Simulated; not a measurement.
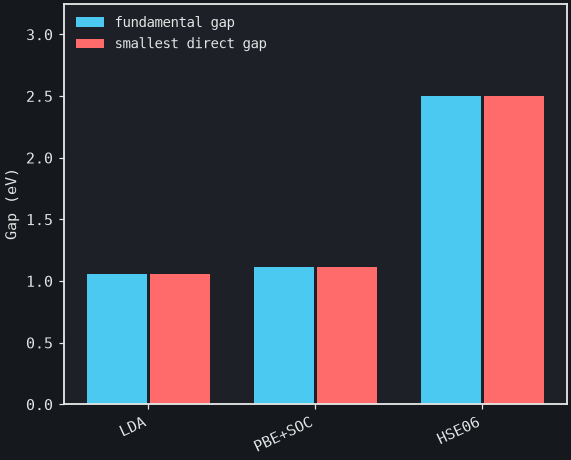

Gaps of AgI, space group I-4m2, 2 atoms in the cell, at several levels of theory on one cell (plane waves and PAW; edges over the mesh and the special points).

How does the gap depend on the level, and does its kind change?

Answer. In rising order: LDA 1.06 eV, PBE+SOC 1.12 eV and HSE06 2.50 eV. It is direct at every level.

Time and hardware: 3 timed runs behind this (inputs of 2 atoms) needed 3.4 to 77 s of wall time each, on 2 threads of Intel Xeon 6975P-C (Granite Rapids). The hosts were shared with other jobs. The program was a development build.
